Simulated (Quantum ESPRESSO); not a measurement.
**Projected density-of-states run of PtS$_{2}$ (part 1 of 2)**

PtS$_{2}$ (P1, 3 atoms in the cell), computed with Kohn-Sham DFT of a periodic cell, N12, GBRV 1.5 PBEsol, no spin polarisation (Quantum ESPRESSO 7.5).

The structure derives from an entry of the Crystallography Open Database.

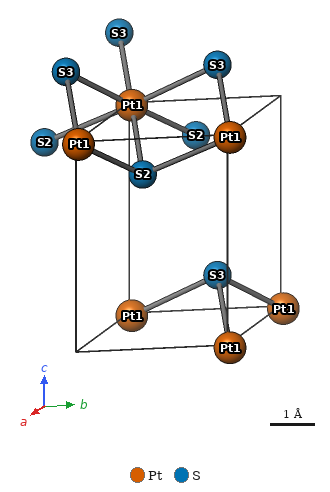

*The structure (ball-and-stick view of the cell of the calculation, seen slightly off an axis; bonded neighbours outside the cell are drawn too; atoms are numbered from 1 in the order of the input).*

Near neighbours in the crystal (not all of them lie inside the picture): Pt has 6 S at 2.20 to 2.46 Å; S has 3 Pt at 2.20 to 2.46 Å.

The input
```
&CONTROL
  calculation = 'scf'
  prefix = 'pwscf'
  outdir = './tmp'
  pseudo_dir = './pseudo'
  tprnfor = .true.
  tstress = .true.
  disk_io = 'low'
/
&SYSTEM
  ibrav = 0
  nat = 3
  ntyp = 2
  ecutwfc = 45
  ecutrho = 360
  nbnd = 21
  input_dft = 'XC-000I-000I-082L-080L-000I-000I'
  occupations = 'smearing'
  smearing = 'fd'
  degauss = 0.00734986
/
&ELECTRONS
  conv_thr = 6d-10
  electron_maxstep = 120
  mixing_beta = 0.7
  mixing_mode = 'local-TF'
/
ATOMIC_SPECIES
Pt   195.0840 pt_pbesol_v1.4.uspp.F.UPF
S     32.0600 s_pbesol_v1.4.uspp.F.UPF
CELL_PARAMETERS angstrom
   3.5432000000    0.0000000000    0.0000000000
  -1.7716000000    3.0685012107    0.0000000000
   0.0000000000    0.0000000000    5.0388000000
ATOMIC_POSITIONS crystal
Pt     0.0296310000    0.0272690000   -0.0082140000
S      0.6462630000    0.3159580000    0.7681450000
S      0.3517570000    0.7057900000    0.2215400000
K_POINTS automatic
9 9 5 0 0 0
```

File nscf.in
```
&CONTROL
  calculation = 'nscf'
  prefix = 'pwscf'
  outdir = './tmp'
  pseudo_dir = './pseudo'
  disk_io = 'low'
/
&SYSTEM
  ibrav = 0
  nat = 3
  ntyp = 2
  ecutwfc = 45
  ecutrho = 360
  nbnd = 21
  input_dft = 'XC-000I-000I-082L-080L-000I-000I'
  occupations = 'tetrahedra_opt'
/
&ELECTRONS
  conv_thr = 1d-08
  electron_maxstep = 120
  mixing_beta = 0.7
  mixing_mode = 'local-TF'
/
ATOMIC_SPECIES
Pt   195.0840 pt_pbesol_v1.4.uspp.F.UPF
S     32.0600 s_pbesol_v1.4.uspp.F.UPF
CELL_PARAMETERS angstrom
   3.5432000000    0.0000000000    0.0000000000
  -1.7716000000    3.0685012107    0.0000000000
   0.0000000000    0.0000000000    5.0388000000
ATOMIC_POSITIONS crystal
Pt     0.0296310000    0.0272690000   -0.0082140000
S      0.6462630000    0.3159580000    0.7681450000
S      0.3517570000    0.7057900000    0.2215400000
K_POINTS automatic
14 14 8 0 0 0
```

File projwfc.in
```
&PROJWFC
  prefix = 'pwscf'
  outdir = './tmp'
  filpdos = 'p'
  Emin = -4
  Emax = 21
  DeltaE = 0.05
/
```

Machine: 1 thread of Arm Neoverse V1, 24 GiB of memory available, shared host.

Launched with:
```bash
OMP_NUM_THREADS=1 pw.x -in pw.in > pw.out
OMP_NUM_THREADS=1 pw.x -in nscf.in > nscf.out
OMP_NUM_THREADS=1 projwfc.x -in projwfc.in > projwfc.out
```

What the program printed
```
This program is part of the open-source Quantum ESPRESSO suite
     for quantum simulation of materials; please cite
         "P. Giannozzi et al., J. Phys.:Condens. Matter 21 395502 (2009);
         "P. Giannozzi et al., J. Phys.:Condens. Matter 29 465901 (2017);
         "P. Giannozzi et al., J. Chem. Phys. 152 154105 (2020);
          URL
     in publications or presentations arising from this work. More details at

     IMPORTANT: XC functional enforced from input :
     Exchange-correlation= XC-000I-000I-082L-080L-000I-000I
                           (   0   0  82  80   0   0   0)
     Any further DFT definition will be discarded
     Please, verify this is what you really want

     G-vector sticks info
     --------------------
     sticks:   dense  smooth     PW     G-vecs:    dense   smooth      PW
     Sum        1111     559    163                42615    15071    2561

     Using Slab Decomposition

     bravais-lattice index     =            0
     lattice parameter (alat)  =       6.6957  a.u.
     unit-cell volume          =     369.6968 (a.u.)^3
     number of atoms/cell      =            3
     number of atomic types    =            2
     number of electrons       =        28.00
     number of Kohn-Sham states=           21
     kinetic-energy cutoff     =      45.0000  Ry
     charge density cutoff     =     360.0000  Ry
     scf convergence threshold =      6.0E-10
     mixing beta               =       0.7000
     number of iterations used =            8  local-TF  mixing
     Exchange-correlation= XC-000I-000I-082L-080L-000I-000I
                           (   0   0  82  80   0   0   0)

     celldm(1)=   6.695678  celldm(2)=   0.000000  celldm(3)=   0.000000
     celldm(4)=   0.000000  celldm(5)=   0.000000  celldm(6)=   0.000000

     crystal axes: (cart. coord. in units of alat)
               a(1) = (   1.000000   0.000000   0.000000 )
               a(2) = (  -0.500000   0.866025   0.000000 )
               a(3) = (   0.000000   0.000000   1.422104 )

     reciprocal axes: (cart. coord. in units 2 pi/alat)
               b(1) = (  1.000000  0.577350 -0.000000 )
               b(2) = (  0.000000  1.154701  0.000000 )
               b(3) = (  0.000000 -0.000000  0.703183 )

     PseudoPot. # 1 for Pt read from file:
     pt_pbesol_v1.4.uspp.F.UPF
     Pseudo is Ultrasoft + core correction, Zval = 16.0
     Generated by new atomic code, or converted to UPF format
     Using radial grid of  985 points,  6 beta functions with:
                l(1) =   0
                l(2) =   0
                l(3) =   1
                l(4) =   1
                l(5) =   2
                l(6) =   2
     Q(r) pseudized with  8 coefficients,  rinner =    1.300   1.300   1.300
                                                       1.300   1.300

     PseudoPot. # 2 for S  read from file:
     s_pbesol_v1.4.uspp.F.UPF
     Pseudo is Ultrasoft + core correction, Zval =  6.0
     Generated by new atomic code, or converted to UPF format
     Using radial grid of  907 points,  6 beta functions with:
                l(1) =   0
                l(2) =   0
                l(3) =   1
                l(4) =   1
                l(5) =   2
                l(6) =   2
     Q(r) pseudized with  8 coefficients,  rinner =    1.300   1.300   1.300
                                                       1.300   1.300

     atomic species   valence    mass     pseudopotential
     Pt               16.00   195.08400     Pt( 1.00)
     S                 6.00    32.06000     S ( 1.00)

     No symmetry found

   Cartesian axes

     site n.     atom                  positions (alat units)
         1        Pt     tau(   1) = (   0.0159965   0.0236156  -0.0116812  )
         2        S      tau(   2) = (   0.4882840   0.2736277   1.0923823  )
         3        S      tau(   3) = (  -0.0011380   0.6112321   0.3150530  )

     number of k points=   203  Fermi-Dirac smearing, width (Ry)=  0.0073

     Number of k-points >= 100: set verbosity='high' to print them.

     Dense  grid:    42615 G-vectors     FFT dimensions: (  45,  45,  60)

     Smooth grid:    15071 G-vectors     FFT dimensions: (  30,  30,  45)

     WARNING: libxc functional with ID   82 depends
      on external parameters: check the user_guide of
      QE if you need to modify them or to check their
      default values.

     WARNING: libxc functional with ID   80 depends
      on external parameters: check the user_guide of
      QE if you need to modify them or to check their
      default values.

     Check: negative core charge=   -0.000001

     Initial potential from superposition of free atoms

     starting charge      27.4999, renormalised to      28.0000

     negative rho (up, down):  1.833E-01 0.000E+00
     Starting wfcs are   20 randomized atomic wfcs +    1 random wfcs

     Self-consistent Calculation

     iteration #  1     ecut=    45.00 Ry     beta= 0.70
     Davidson diagonalization with overlap
     ethr =  1.00E-02,  avg # of iterations =  5.8

     negative rho (up, down):  1.562E-01 0.000E+00

     total energy              =    -261.13585925 Ry
     estimated scf accuracy    <       1.95493149 Ry

     iteration #  2     ecut=    45.00 Ry     beta= 0.70
     Davidson diagonalization with overlap
     ethr =  6.98E-03,  avg # of iterations =  1.3

     negative rho (up, down):  1.657E-01 0.000E+00

     total energy              =    -261.39089213 Ry
     estimated scf accuracy    <       0.02675767 Ry

     iteration #  3     ecut=    45.00 Ry     beta= 0.70
     Davidson diagonalization with overlap
     ethr =  9.56E-05,  avg # of iterations =  7.3

     negative rho (up, down):  1.724E-01 0.000E+00

     total energy              =    -261.40226458 Ry
     estimated scf accuracy    <       0.00268818 Ry

     iteration #  4     ecut=    45.00 Ry     beta= 0.70
     Davidson diagonalization with overlap
     c_bands:  1 eigenvalues not converged
     ethr =  9.60E-06,  avg # of iterations =  5.1

     negative rho (up, down):  1.721E-01 0.000E+00

     total energy              =    -261.40287008 Ry
     estimated scf accuracy    <       0.00049073 Ry

     iteration #  5     ecut=    45.00 Ry     beta= 0.70
     Davidson diagonalization with overlap
     ethr =  1.75E-06,  avg # of iterations =  3.3

     negative rho (up, down):  1.718E-01 0.000E+00

     total energy              =    -261.40297016 Ry
     estimated scf accuracy    <       0.00000383 Ry

     iteration #  6     ecut=    45.00 Ry     beta= 0.70
     Davidson diagonalization with overlap
     ethr =  1.37E-08,  avg # of iterations =  5.6

     negative rho (up, down):  1.717E-01 0.000E+00

     total energy              =    -261.40297869 Ry
     estimated scf accuracy    <       0.00000448 Ry

     iteration #  7     ecut=    45.00 Ry     beta= 0.70
     Davidson diagonalization with overlap
     ethr =  1.37E-08,  avg # of iterations =  1.8

     negative rho (up, down):  1.717E-01 0.000E+00

     total energy              =    -261.40297938 Ry
     estimated scf accuracy    <       0.00000003 Ry

     iteration #  8     ecut=    45.00 Ry     beta= 0.70
     Davidson diagonalization with overlap
     ethr =  1.21E-10,  avg # of iterations =  3.9

     negative rho (up, down):  1.717E-01 0.000E+00

     total energy              =    -261.40297941 Ry
     estimated scf accuracy    <       0.00000001 Ry

     iteration #  9     ecut=    45.00 Ry     beta= 0.70
     Davidson diagonalization with overlap
     ethr =  3.74E-11,  avg # of iterations =  2.0

     negative rho (up, down):  1.717E-01 0.000E+00

     total energy              =    -261.40297941 Ry
     estimated scf accuracy    <          7.4E-10 Ry

     iteration # 10     ecut=    45.00 Ry     beta= 0.70
     Davidson diagonalization with overlap
     ethr =  2.66E-12,  avg # of iterations =  3.1

     negative rho (up, down):  1.717E-01 0.000E+00

     End of self-consistent calculation

     Number of k-points >= 100: set verbosity='high' to print the bands.

     the Fermi energy is    11.1359 ev

!    total energy              =    -261.40297941 Ry
     estimated scf accuracy    <          7.2E-11 Ry
     smearing contrib. (-TS)   =      -0.00014755 Ry
     internal energy E=F+TS    =    -261.40283187 Ry

     The total energy is F=E-TS. E is the sum of the following terms:
     one-electron contribution =     -99.36998915 Ry
     hartree contribution      =      64.97604091 Ry
     xc contribution           =     -76.39897235 Ry
     ewald contribution        =    -150.60991128 Ry

     convergence has been achieved in  10 iterations

     negative rho (up, down):  1.717E-01 0.000E+00

     Forces acting on atoms (cartesian axes, Ry/au):

     atom    1 type  1   force =    -0.07911951   -0.03916133    0.02443343
     atom    2 type  2   force =     0.05616116    0.06281013   -0.05473734
     atom    3 type  2   force =     0.02295835   -0.02364881    0.03030390

     Total force =     0.143145     Total SCF correction =     0.000008

     Computing stress (Cartesian axis) and pressure

     negative rho (up, down):  1.717E-01 0.000E+00
          total   stress  (Ry/bohr**3)                   (kbar)     P=       88.44
   0.00091243   0.00010638  -0.00018209          134.22       15.65      -26.79
   0.00010638   0.00030807  -0.00047041           15.65       45.32      -69.20
  -0.00018209  -0.00047041   0.00058313          -26.79      -69.20       85.78

=------------------------------------------------------------------------------=
   JOB DONE.
=------------------------------------------------------------------------------=
```

File nscf.out
```
This program is part of the open-source Quantum ESPRESSO suite
     for quantum simulation of materials; please cite
         "P. Giannozzi et al., J. Phys.:Condens. Matter 21 395502 (2009);
         "P. Giannozzi et al., J. Phys.:Condens. Matter 29 465901 (2017);
         "P. Giannozzi et al., J. Chem. Phys. 152 154105 (2020);
          URL
     in publications or presentations arising from this work. More details at

     IMPORTANT: XC functional enforced from input :
     Exchange-correlation= XC-000I-000I-082L-080L-000I-000I
                           (   0   0  82  80   0   0   0)
     Any further DFT definition will be discarded
     Please, verify this is what you really want

     Atomic positions and unit cell read from directory:
     ./tmp/pwscf.save/

     [opt_tetra]  Optimized tetrahedron method is used.

     G-vector sticks info
     --------------------
     sticks:   dense  smooth     PW     G-vecs:    dense   smooth      PW
     Sum        1111     559    163                42615    15071    2561

     Using Slab Decomposition

     bravais-lattice index     =            0
     lattice parameter (alat)  =       6.6957  a.u.
     unit-cell volume          =     369.6968 (a.u.)^3
     number of atoms/cell      =            3
     number of atomic types    =            2
     number of electrons       =        28.00
     number of Kohn-Sham states=           21
     kinetic-energy cutoff     =      45.0000  Ry
     charge density cutoff     =     360.0000  Ry
     Exchange-correlation= XC-000I-000I-082L-080L-000I-000I
                           (   0   0  82  80   0   0   0)

     celldm(1)=   6.695678  celldm(2)=   0.000000  celldm(3)=   0.000000
     celldm(4)=   0.000000  celldm(5)=   0.000000  celldm(6)=   0.000000
```

Run time: the Quantum ESPRESSO run behind this (3 atoms in its input) needed 12 min of wall time on one thread of Arm Neoverse V1. The machine was shared with other jobs, which can slow a run.
